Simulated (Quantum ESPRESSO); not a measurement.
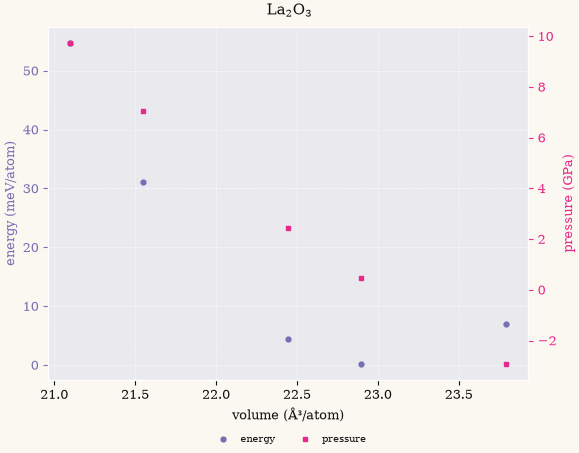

The picture above shows the energy and pressure against volume for La₂O₃, space group P-62m (No. 189).

Cell as given: a = 6.267 Å, b = 6.267 Å, c = 3.300 Å, α = 90.00°, β = 90.00°, γ = 120.00°; 5 atoms.

How it was computed, with Quantum ESPRESSO 7.5: plane-wave DFT, no spin polarisation; energies at scaled volumes of the given cell, shape and fractions fixed, counted from the fit's minimum, third-order Birch-Murnaghan fit. Level: PBE.

- k mesh: 5×5×8
- occupations: Fermi–Dirac
- smearing width: 0.05 eV
- potentials: SSSP 1.3 efficiency PBE
- wave cutoff: 748.3 eV
- density cutoff: 5987 eV

The points at volume 22.00 Å³/atom and 23.34 Å³/atom are left out of the plot. What values does the calculation give there?

```csv
volume (Å³/atom),energy (meV/atom),pressure (GPa)
22.00,14.52,4.61
23.34,1.22,-1.32
```

Caveats: the atomic fractions, and in a volume scan the shape, are frozen while scaling, which makes layered, chain and framework solids too stiff.

Time and hardware: the PBE equation of state behind this (5 atoms in its input) took 20 min (wall time) on 2 MPI ranks of Intel Xeon Platinum 8375C (Ice Lake). Launch command: `OMP_NUM_THREADS=1 mpirun -n 2 pw.x -nk 2 -in pw.in > pw.out`. The host was shared with other jobs, which can slow a run.
